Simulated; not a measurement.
# Molecular dynamics, with input and output: Mg7O8 (charge −2) (part 1 of 2)

Mg7O8 (defect cell, 15 atoms in the cell, total charge −2), computed with DFT PBEsol, scalar-relativistic, plane waves, PAW, no spin polarisation.

The structure derives from an entry of the Crystallography Open Database. It belongs to a series of runs on one base structure; here: dynamics from the last frame of the run before. Figures and captions count atoms from 1; the log counts them from 0 in places.

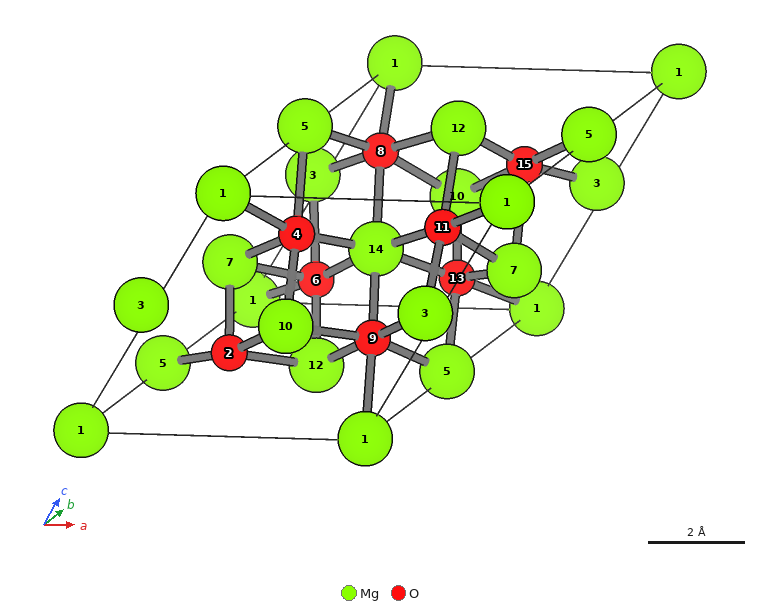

**Figure 1.** The input geometry (ball-and-stick view of the cell of the calculation, seen at an oblique angle; atoms are numbered from 1 in the order of the input).

**Input**
```yaml
accuracy: low
crystal:
  lattice:
    - [0.0, 4.24881, 4.24881]
    - [4.24881, 0.0, 4.24881]
    - [4.24881, 4.24881, 0.0]
  atoms:
    - { symbol: Mg, position: [0.00103406, 0.02097713, -0.00386735] }
    - { symbol: O, position: [0.29013698, 0.21469313, 0.22686489] }
    - { symbol: Mg, position: [-0.03093833, -0.04078367, 0.55788696] }
    - { symbol: O, position: [0.25837367, 0.27098299, 0.69661441] }
    - { symbol: Mg, position: [-0.00688376, 0.48936334, 0.02230182] }
    - { symbol: O, position: [0.2641938, 0.75372006, 0.23839726] }
    - { symbol: Mg, position: [0.01614601, 0.48880366, 0.44958848] }
    - { symbol: O, position: [0.22437443, 0.74262877, 0.78605027] }
    - { symbol: O, position: [0.74285057, 0.25248127, 0.28420549] }
    - { symbol: Mg, position: [0.49468026, 0.01589509, 0.45560174] }
    - { symbol: O, position: [0.75212666, 0.26518226, 0.74500897] }
    - { symbol: Mg, position: [0.51134376, 0.54252258, 0.00224929] }
    - { symbol: O, position: [0.75656569, 0.72979566, 0.2762583] }
    - { symbol: Mg, position: [0.48850487, 0.50356708, 0.51435825] }
    - { symbol: O, position: [0.75104816, 0.7396083, 0.74945766] }
total_charge: -2
basis:
  ecutwfc: 420.0
kpoints:
  mp_grid: { grid: [2, 2, 2] }
hamiltonian:
  xc: pbesol
scf:
  occupations: { method: fermi_dirac, width: 0.05 }
  lower_state_search: "off"
md:
  timestep: 1
  n_steps: 390
  ensemble: nve
  temperature: 1920.0
  initial_velocities: maxwell_boltzmann
  seed: 286222
```

Launched with:
```bash
dft run input.yaml --threads 1 --pin off --max-ram 3072MiB --backend cpu --events-out ev --progress --plain --runs-dir out
```

**What the program printed**
```
Warning: md: disabling space-group detection — thermal motion breaks the input geometry's symmetry, so no spatial operation reduces the k-mesh or symmetrises the density; time reversal is kept, so that k and −k are solved as one point where they differ and the mesh holds both, and exact exchange and, on two spinor components, a DFT+U term hold to it where the run has them: on two components no moment then forms, and a state that bears one, which a typed moment (crystal.atoms[].spin; refused beside efield: under a hybrid functional) reaches, can lie lower, under hf by electronvolts; crystal.symmetry.detect: false (a key that needs symmetry detection or time reversal refuses this as the deck is read) with time_reversal: false beside it drops time reversal too
Engine: dft, x86_64-unknown-linux-gnu
Pseudopotentials: kind: paw
Pseudopotential: Mg, paw, valence charge 10, recommended cutoff 420 eV (normal), Mg.paw
Pseudopotential: O, paw, valence charge 6, recommended cutoff 420 eV (normal), O.paw
Functional definition: PBEsol
  exchange = pbesol_x
  correlation = pbesol_c
Crystal: 15 atoms, lattice volume = 153.402 Å³
Basis set: ecut = 420 eV, 2975 PW (Γ), exchange–correlation on 90×90×90 points (8 copies of the dense FFT grid, shifted against one another)
Bands: 75, of which v1, the nominal top of the filled ones, is band 60 counted from 1 (59 counted from 0)
Symmetry: 1 space group operations
k-points: 8
Non-local potential: Mg, projectors of the file, l = 0: 3, l = 1: 2, l = 2: 1
Non-local potential: O, projectors of the file, l = 0: 2, l = 1: 2, l = 2: 1
PAW form: soft (Blöchl's): semilocal exchange-correlation on the pseudo side does not see the compensation charge
PAW frozen core: Mg, regenerated for the run's functional, and the local potential with it (the file was generated under x = pbe(κ = 0.804, μ = 0.2195149727645171), c = pbe(β = 0.06672455060314922))
PAW frozen core: O, regenerated for the run's functional, and the local potential with it (the file was generated under x = pbe(κ = 0.804, μ = 0.2195149727645171), c = pbe(β = 0.06672455060314922))
PAW one-centre angular grid: Mg, 110 points (default); XC on 64 Gauss nodes
PAW one-centre angular grid: O, 110 points (default); XC on 64 Gauss nodes
Initial density: superposition of atomic densities (neutral atoms scaled as one to the charged cell's electrons: chi_scale 0, normalization atom), corrected by the library's trained network
Initial wavefunctions: pseudopotential atomic-orbital guess
Functional: x = pbesol(κ = 0.804, μ = 0.12345679012345678), c = pbesol(β = 0.046)
SCF iter   1: F=—  HF=-17872.351076 eV  |F-HF|=—  |Δ(HF+E_count)|=         —  Δρ=5.74e-2  dr2=3.39e0  ethr=1.77e-3  ⟨swp⟩=6.0  Hψ=2509  notcnv=0  defer=12
preconditioner: auto → Resta (q_TF=auto, 2.619 Å⁻¹)  ε∞=3.5  [insulator: Δε(μ)=4.078 eV  Ē_g=15.128 eV  σ=0.050 eV  W_gap=1.00  n_scr=58 (ndim 8)  ℏωp=24.0 eV  f_vac=0.018  D(μ)=0.00/eV (n_scr^D=0)  ε∞_Penn≈3.5]
SCF iter   2: F=—  HF=-17871.082553 eV  |F-HF|=—  |Δ(HF+E_count)|=    1.27e0  Δρ=2.59e-2  dr2=7.92e-1  ethr=1.77e-3  ⟨swp⟩=2.0  Hψ=1158  notcnv=0  defer=65
SCF iter   3: F=—  HF=-17870.763727 eV  |F-HF|=—  |Δ(HF+E_count)|=   3.19e-1  Δρ=9.97e-3  dr2=1.84e-1  ethr=6.60e-4  ⟨swp⟩=2.5  Hψ=1021  notcnv=0  defer=65
SCF iter   4: F=—  HF=-17870.704226 eV  |F-HF|=—  |Δ(HF+E_count)|=   5.95e-2  Δρ=3.00e-3  dr2=1.42e-2  ethr=1.53e-4  ⟨swp⟩=2.6  Hψ=852  notcnv=0  defer=65
SCF iter   5: F=—  HF=-17870.701012 eV  |F-HF|=—  |Δ(HF+E_count)|=   3.21e-3  Δρ=1.16e-3  dr2=1.65e-3  ethr=1.18e-5  ⟨swp⟩=2.0  Hψ=949  notcnv=0  defer=65
SCF iter   6: F=—  HF=-17870.701045 eV  |F-HF|=—  |Δ(HF+E_count)|=   3.34e-5  Δρ=5.08e-4  dr2=3.92e-4  ethr=1.37e-6  ⟨swp⟩=2.0  Hψ=755  notcnv=0  defer=65
SCF iter   7: F=—  HF=-17870.701059 eV  |F-HF|=—  |Δ(HF+E_count)|=   1.37e-5  Δρ=1.21e-4  dr2=2.16e-5  ethr=3.27e-7  ⟨swp⟩=2.0  Hψ=775  notcnv=0  defer=65
SCF iter   8: F=—  HF=-17870.701067 eV  |F-HF|=—  |Δ(HF+E_count)|=   7.55e-6  Δρ=1.03e-4  dr2=1.27e-5  ethr=1.80e-8  ⟨swp⟩=2.1  Hψ=789  notcnv=0  defer=65
SCF iter   9: F=—  HF=-17870.701183 eV  |F-HF|=—  |Δ(HF+E_count)|=   1.17e-4  Δρ=1.74e-5  dr2=3.23e-7  ethr=1.06e-8  ⟨swp⟩=2.0  Hψ=756  notcnv=0  defer=65
SCF iter  10: F=—  HF=-17870.701184 eV  |F-HF|=—  |Δ(HF+E_count)|=   2.98e-7  Δρ=5.33e-6  dr2=3.74e-8  ethr=2.69e-10  ⟨swp⟩=2.0  Hψ=857  notcnv=0  defer=65
SCF iter  11: F=—  HF=-17870.701184 eV  |F-HF|=—  |Δ(HF+E_count)|=   4.56e-8  Δρ=4.71e-6  dr2=2.54e-8  ethr=1.25e-11  ⟨swp⟩=5.0  Hψ=1952  notcnv=0
SCF iter  12: F=-17870.701184 eV  HF=-17870.701184 eV  |F-HF|=3.75e-10  |Δ(HF+E_count)|=   4.51e-9  Δρ=1.03e-6  dr2=1.23e-9  ethr=1.25e-11  ⟨swp⟩=3.0  Hψ=2083  notcnv=0
SCF 1 converged in 12 iterations: F = -17870.701184 eV  dr2 = 1.23e-9
  greatest PAW one-centre occupation: 1.000 electrons in one spin orbital (limit 2), on the Mg atom at site 6 (counted from 0), in its partial waves of l = 0
md step     0: t =     0.00 fs  T =  1920.0 K  F+E_penalty+E_count = -17870.70118357 eV  E_kin = 3.474509 eV  conserved = -17867.22667480 eV  (12 SCF iters)
Initial density: handed on by an earlier stage of this run
Initial wavefunctions: those handed on with the density
iter 1 solved again at ethr=4.54e-6 eV; its pass at ethr=3.10e-3 eV (dr2=5.45e-3 eV) is discarded
SCF iter   1: F=—  HF=-17870.753138 eV  |F-HF|=—  |Δ(HF+E_count)|=         —  Δρ=2.57e-3  dr2=5.69e-3  ethr=4.54e-6  ⟨swp⟩=2.9  Hψ=3034  notcnv=0
preconditioner: auto → Resta (q_TF=auto, 2.619 Å⁻¹)  ε∞=3.5  [insulator: Δε(μ)=3.558 eV  Ē_g=15.052 eV  σ=0.050 eV  W_gap=1.00  n_scr=58 (ndim 8)  ℏωp=24.0 eV  f_vac=0.013  D(μ)=0.00/eV (n_scr^D=0)  ε∞_Penn≈3.5]
SCF iter   2: F=—  HF=-17870.752314 eV  |F-HF|=—  |Δ(HF+E_count)|=   8.24e-4  Δρ=1.27e-3  dr2=1.41e-3  ethr=4.54e-6  ⟨swp⟩=2.0  Hψ=743  notcnv=0
SCF iter   3: F=—  HF=-17870.752164 eV  |F-HF|=—  |Δ(HF+E_count)|=   1.50e-4  Δρ=4.83e-4  dr2=2.62e-4  ethr=1.17e-6  ⟨swp⟩=2.0  Hψ=800  notcnv=0
SCF iter   4: F=—  HF=-17870.752116 eV  |F-HF|=—  |Δ(HF+E_count)|=   4.77e-5  Δρ=8.19e-5  dr2=1.04e-5  ethr=2.18e-7  ⟨swp⟩=2.0  Hψ=840  notcnv=0
SCF iter   5: F=—  HF=-17870.752234 eV  |F-HF|=—  |Δ(HF+E_count)|=   1.18e-4  Δρ=5.00e-5  dr2=2.95e-6  ethr=8.63e-9  ⟨swp⟩=2.0  Hψ=1016  notcnv=0
SCF iter   6: F=—  HF=-17870.752233 eV  |F-HF|=—  |Δ(HF+E_count)|=   5.92e-7  Δρ=1.04e-5  dr2=1.68e-7  ethr=2.46e-9  ⟨swp⟩=2.0  Hψ=856  notcnv=0
SCF iter   7: F=—  HF=-17870.752233 eV  |F-HF|=—  |Δ(HF+E_count)|=   2.55e-9  Δρ=6.26e-6  dr2=5.20e-8  ethr=1.40e-10  ⟨swp⟩=2.0  Hψ=840  notcnv=0
SCF iter   8: F=-17870.752233 eV  HF=-17870.752233 eV  |F-HF|=1.13e-9  |Δ(HF+E_count)|=   1.07e-8  Δρ=1.50e-6  dr2=3.67e-9  ethr=1.25e-11  ⟨swp⟩=3.0  Hψ=2143  notcnv=0
SCF 2 converged in 8 iterations: F = -17870.752233 eV  dr2 = 3.67e-9
md step     1: t =     1.00 fs  T =  1948.2 K  F+E_penalty+E_count = -17870.75223316 eV  E_kin = 3.525485 eV  conserved = -17867.22674828 eV  (8 SCF iters)
[... from here on the SCF iterations and repeated set-up lines of each step are left out, up to the last step ...]
md step     2: t =     2.00 fs  T =  1966.4 K  F+E_penalty+E_count = -17870.78519358 eV  E_kin = 3.558392 eV  conserved = -17867.22680134 eV  (8 SCF iters)
md step     3: t =     3.00 fs  T =  1974.0 K  F+E_penalty+E_count = -17870.79899892 eV  E_kin = 3.572160 eV  conserved = -17867.22683907 eV  (8 SCF iters)
md step     4: t =     4.00 fs  T =  1970.6 K  F+E_penalty+E_count = -17870.79295441 eV  E_kin = 3.566091 eV  conserved = -17867.22686359 eV  (8 SCF iters)
md step     5: t =     5.00 fs  T =  1956.1 K  F+E_penalty+E_count = -17870.76671399 eV  E_kin = 3.539841 eV  conserved = -17867.22687275 eV  (4 SCF iters)
md step     6: t =     6.00 fs  T =  1930.5 K  F+E_penalty+E_count = -17870.72032240 eV  E_kin = 3.493464 eV  conserved = -17867.22685888 eV  (3 SCF iters)
md step     7: t =     7.00 fs  T =  1894.0 K  F+E_penalty+E_count = -17870.65433081 eV  E_kin = 3.427522 eV  conserved = -17867.22680877 eV  (3 SCF iters)
md step     8: t =     8.00 fs  T =  1847.5 K  F+E_penalty+E_count = -17870.56997536 eV  E_kin = 3.343268 eV  conserved = -17867.22670741 eV  (3 SCF iters)
md step     9: t =     9.00 fs  T =  1792.0 K  F+E_penalty+E_count = -17870.46938360 eV  E_kin = 3.242842 eV  conserved = -17867.22654209 eV  (3 SCF iters)
md step    10: t =    10.00 fs  T =  1729.3 K  F+E_penalty+E_count = -17870.35574729 eV  E_kin = 3.129442 eV  conserved = -17867.22630557 eV  (8 SCF iters)
md step    11: t =    11.00 fs  T =  1661.9 K  F+E_penalty+E_count = -17870.23338184 eV  E_kin = 3.007378 eV  conserved = -17867.22600390 eV  (4 SCF iters)
md step    12: t =    12.00 fs  T =  1592.5 K  F+E_penalty+E_count = -17870.10759780 eV  E_kin = 2.881939 eV  conserved = -17867.22565890 eV  (4 SCF iters)
md step    13: t =    13.00 fs  T =  1524.6 K  F+E_penalty+E_count = -17869.98434595 eV  E_kin = 2.759041 eV  conserved = -17867.22530481 eV  (3 SCF iters)
md step    14: t =    14.00 fs  T =  1461.4 K  F+E_penalty+E_count = -17869.86967120 eV  E_kin = 2.644688 eV  conserved = -17867.22498298 eV  (4 SCF iters)
md step    15: t =    15.00 fs  T =  1406.0 K  F+E_penalty+E_count = -17869.76909337 eV  E_kin = 2.544365 eV  conserved = -17867.22472809 eV  (3 SCF iters)
md step    16: t =    16.00 fs  T =  1360.8 K  F+E_penalty+E_count = -17869.68708471 eV  E_kin = 2.462529 eV  conserved = -17867.22455566 eV  (3 SCF iters)
md step    17: t =    17.00 fs  T =  1327.5 K  F+E_penalty+E_count = -17869.62679801 eV  E_kin = 2.402337 eV  conserved = -17867.22446092 eV  (3 SCF iters)
md step    18: t =    18.00 fs  T =  1307.3 K  F+E_penalty+E_count = -17869.59010164 eV  E_kin = 2.365677 eV  conserved = -17867.22442465 eV  (3 SCF iters)
md step    19: t =    19.00 fs  T =  1300.5 K  F+E_penalty+E_count = -17869.57784240 eV  E_kin = 2.353418 eV  conserved = -17867.22442446 eV  (3 SCF iters)
md step    20: t =    20.00 fs  T =  1307.3 K  F+E_penalty+E_count = -17869.59015895 eV  E_kin = 2.365712 eV  conserved = -17867.22444713 eV  (7 SCF iters)
md step    21: t =    21.00 fs  T =  1327.4 K  F+E_penalty+E_count = -17869.62666272 eV  E_kin = 2.402167 eV  conserved = -17867.22449618 eV  (4 SCF iters)
md step    22: t =    22.00 fs  T =  1360.4 K  F+E_penalty+E_count = -17869.68639259 eV  E_kin = 2.461803 eV  conserved = -17867.22458924 eV  (3 SCF iters)
md step    23: t =    23.00 fs  T =  1405.2 K  F+E_penalty+E_count = -17869.76757975 eV  E_kin = 2.542832 eV  conserved = -17867.22474753 eV  (4 SCF iters)
md step    24: t =    24.00 fs  T =  1460.2 K  F+E_penalty+E_count = -17869.86736465 eV  E_kin = 2.642380 eV  conserved = -17867.22498439 eV  (4 SCF iters)
md step    25: t =    25.00 fs  T =  1523.1 K  F+E_penalty+E_count = -17869.98163721 eV  E_kin = 2.756341 eV  conserved = -17867.22529604 eV  (4 SCF iters)
md step    26: t =    26.00 fs  T =  1591.2 K  F+E_penalty+E_count = -17870.10511824 eV  E_kin = 2.879458 eV  conserved = -17867.22566068 eV  (3 SCF iters)
md step    27: t =    27.00 fs  T =  1660.9 K  F+E_penalty+E_count = -17870.23170099 eV  E_kin = 3.005657 eV  conserved = -17867.22604438 eV  (3 SCF iters)
md step    28: t =    28.00 fs  T =  1728.8 K  F+E_penalty+E_count = -17870.35497805 eV  E_kin = 3.128569 eV  conserved = -17867.22640902 eV  (3 SCF iters)
md step    29: t =    29.00 fs  T =  1791.6 K  F+E_penalty+E_count = -17870.46882692 eV  E_kin = 3.242106 eV  conserved = -17867.22672070 eV  (3 SCF iters)
md step    30: t =    30.00 fs  T =  1846.2 K  F+E_penalty+E_count = -17870.56792970 eV  E_kin = 3.340974 eV  conserved = -17867.22695568 eV  (8 SCF iters)
md step    31: t =    31.00 fs  T =  1890.5 K  F+E_penalty+E_count = -17870.64814436 eV  E_kin = 3.421042 eV  conserved = -17867.22710218 eV  (4 SCF iters)
md step    32: t =    32.00 fs  T =  1922.8 K  F+E_penalty+E_count = -17870.70669932 eV  E_kin = 3.479541 eV  conserved = -17867.22715867 eV  (3 SCF iters)
md step    33: t =    33.00 fs  T =  1942.4 K  F+E_penalty+E_count = -17870.74222755 eV  E_kin = 3.515095 eV  conserved = -17867.22713206 eV  (3 SCF iters)
md step    34: t =    34.00 fs  T =  1949.4 K  F+E_penalty+E_count = -17870.75468130 eV  E_kin = 3.527647 eV  conserved = -17867.22703441 eV  (3 SCF iters)
md step    35: t =    35.00 fs  T =  1944.2 K  F+E_penalty+E_count = -17870.74517231 eV  E_kin = 3.518293 eV  conserved = -17867.22687930 eV  (3 SCF iters)
md step    36: t =    36.00 fs  T =  1928.1 K  F+E_penalty+E_count = -17870.71577240 eV  E_kin = 3.489092 eV  conserved = -17867.22668005 eV  (4 SCF iters)
md step    37: t =    37.00 fs  T =  1902.5 K  F+E_penalty+E_count = -17870.66929491 eV  E_kin = 3.442844 eV  conserved = -17867.22645063 eV  (3 SCF iters)
md step    38: t =    38.00 fs  T =  1869.4 K  F+E_penalty+E_count = -17870.60906534 eV  E_kin = 3.382857 eV  conserved = -17867.22620858 eV  (3 SCF iters)
md step    39: t =    39.00 fs  T =  1830.6 K  F+E_penalty+E_count = -17870.53868290 eV  E_kin = 3.312712 eV  conserved = -17867.22597048 eV  (3 SCF iters)
md step    40: t =    40.00 fs  T =  1788.2 K  F+E_penalty+E_count = -17870.46177597 eV  E_kin = 3.236026 eV  conserved = -17867.22575004 eV  (8 SCF iters)
md step    41: t =    41.00 fs  T =  1744.1 K  F+E_penalty+E_count = -17870.38176210 eV  E_kin = 3.156201 eV  conserved = -17867.22556127 eV  (4 SCF iters)
md step    42: t =    42.00 fs  T =  1699.9 K  F+E_penalty+E_count = -17870.30163214 eV  E_kin = 3.076217 eV  conserved = -17867.22541524 eV  (3 SCF iters)
md step    43: t =    43.00 fs  T =  1656.9 K  F+E_penalty+E_count = -17870.22378518 eV  E_kin = 2.998468 eV  conserved = -17867.22531726 eV  (3 SCF iters)
md step    44: t =    44.00 fs  T =  1616.2 K  F+E_penalty+E_count = -17870.14994055 eV  E_kin = 2.924674 eV  conserved = -17867.22526693 eV  (3 SCF iters)
md step    45: t =    45.00 fs  T =  1578.2 K  F+E_penalty+E_count = -17870.08114506 eV  E_kin = 2.855888 eV  conserved = -17867.22525701 eV  (3 SCF iters)
md step    46: t =    46.00 fs  T =  1543.2 K  F+E_penalty+E_count = -17870.01787737 eV  E_kin = 2.792604 eV  conserved = -17867.22527328 eV  (3 SCF iters)
md step    47: t =    47.00 fs  T =  1511.3 K  F+E_penalty+E_count = -17869.96023303 eV  E_kin = 2.734934 eV  conserved = -17867.22529900 eV  (3 SCF iters)
md step    48: t =    48.00 fs  T =  1482.5 K  F+E_penalty+E_count = -17869.90815669 eV  E_kin = 2.682838 eV  conserved = -17867.22531905 eV  (3 SCF iters)
md step    49: t =    49.00 fs  T =  1456.8 K  F+E_penalty+E_count = -17869.86167720 eV  E_kin = 2.636357 eV  conserved = -17867.22531972 eV  (3 SCF iters)
md step    50: t =    50.00 fs  T =  1434.4 K  F+E_penalty+E_count = -17869.82109923 eV  E_kin = 2.595808 eV  conserved = -17867.22529164 eV  (7 SCF iters)
md step    51: t =    51.00 fs  T =  1415.7 K  F+E_penalty+E_count = -17869.78711410 eV  E_kin = 2.561879 eV  conserved = -17867.22523467 eV  (4 SCF iters)
md step    52: t =    52.00 fs  T =  1401.2 K  F+E_penalty+E_count = -17869.76080606 eV  E_kin = 2.535650 eV  conserved = -17867.22515592 eV  (4 SCF iters)
md step    53: t =    53.00 fs  T =  1391.7 K  F+E_penalty+E_count = -17869.74355218 eV  E_kin = 2.518484 eV  conserved = -17867.22506771 eV  (3 SCF iters)
md step    54: t =    54.00 fs  T =  1388.0 K  F+E_penalty+E_count = -17869.73683400 eV  E_kin = 2.511847 eV  conserved = -17867.22498690 eV  (3 SCF iters)
md step    55: t =    55.00 fs  T =  1390.9 K  F+E_penalty+E_count = -17869.74199686 eV  E_kin = 2.517066 eV  conserved = -17867.22493065 eV  (4 SCF iters)
md step    56: t =    56.00 fs  T =  1400.9 K  F+E_penalty+E_count = -17869.76000036 eV  E_kin = 2.535088 eV  conserved = -17867.22491273 eV  (3 SCF iters)
md step    57: t =    57.00 fs  T =  1418.1 K  F+E_penalty+E_count = -17869.79120064 eV  E_kin = 2.566257 eV  conserved = -17867.22494352 eV  (3 SCF iters)
md step    58: t =    58.00 fs  T =  1442.4 K  F+E_penalty+E_count = -17869.83519306 eV  E_kin = 2.610165 eV  conserved = -17867.22502850 eV  (3 SCF iters)
```

Cost: the PBEsol dynamics run behind this (15 atoms in its input) needed 11 min (wall time) on one thread (processor not recorded). The program was a development build.
